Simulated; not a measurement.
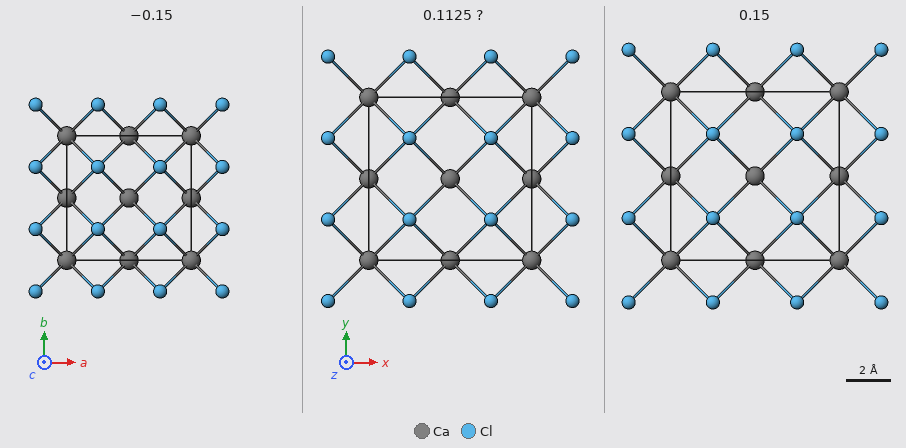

A scan of crystalline CaCl2 (Fm-3m): the cell is strained equally along x and y, with the atoms kept at their fractional coordinates. x, y and z are the Cartesian axes of the input. A ball-and-stick model of the conventional cell (4 times the calculation's cell), seen along the c axis. Lengths and directions refer to the drawn axes.

These are results of DFT LDA, scalar-relativistic, plane waves, PAW, not measurements. (plane-wave cutoff 420 eV; k-point mesh 6 × 6 × 6; occupations gaussian; smearing width 0.05 eV; no spin polarisation). Energies (free energies at the smearing named) are counted from the cell as listed in its source, which wasn't relaxed.

```csv
strain,energy change (meV/atom)
−0.1500,356
−0.1125,135
−0.0750,19
−0.0375,−19
0.0000,0
0.0375,61
0.0750,152
0.1125,?
0.1312,327
0.1500,393
```

**One row is withheld. What is its energy?**

A straight line between the two neighbours gives 269 meV/atom. A cubic through the four nearest rows (0.0375, 0.0750, 0.1312, 0.1500) gives, with Lagrange weights, (−0.0665)(61) + (0.3327)(152) + (1.0653)(327) + (−0.3316)(393) = 265 meV/atom. The calculation gives 265 meV/atom, so the cubic is right to the digits shown and the straight line 4 meV/atom too high, as the curve bends upwards here.

The whole profile:

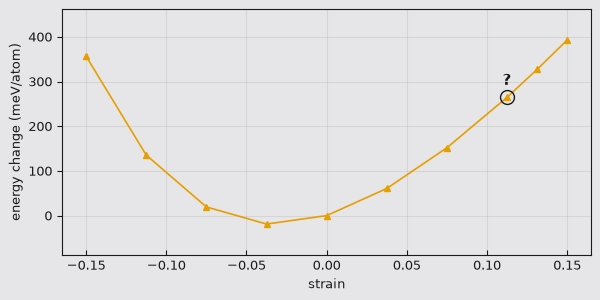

Run times: 10 of the runs behind this (LDA single point; inputs of 3 atoms) took 0.54 to 0.97 s of wall time each (median 0.81 s), on one thread (processor not recorded). The program was a development build.
